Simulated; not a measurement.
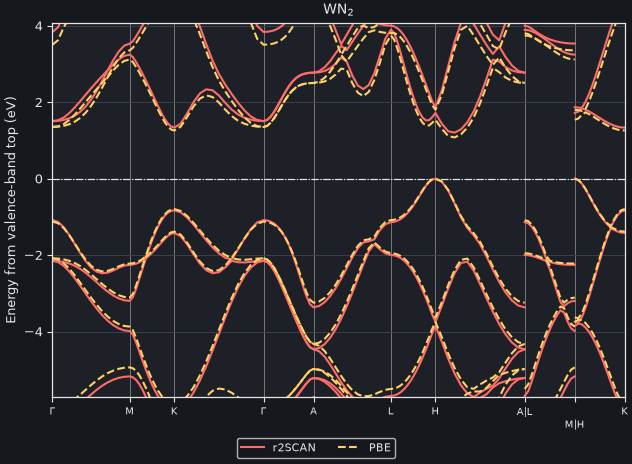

Band structures of WN2, space group P-6m2, 3 atoms in the cell, by two methods on the same cell. Each is counted from its own valence-band top.

**How do the methods compare?**

r2SCAN gives a gap of 1.20 eV along the path and PBE gives a gap of 1.08 eV along the path. Over the top 3 filled bands the two differ by 0.09 eV on average.

Settings. r2SCAN: DFT r2SCAN, scalar-relativistic, plane waves, PAW, no spin polarisation, 12×12×8 k mesh, 500 eV cutoff, Gaussian smearing of 0.02 eV. PBE: DFT PBE, scalar-relativistic, plane waves, PAW, no spin polarisation, 12×12×8 k mesh, 420 eV cutoff, Gaussian smearing of 0.02 eV.

Spin-orbit coupling is left out, which matters for W.

Time and hardware: of two timed runs behind this (inputs of 3 atoms), the shorter took 86 s of wall time and the longer 1.9 min, on one thread of Intel Xeon at 2.5 GHz (Skylake/Cascade Lake). The hosts were shared, and the program was a development build.
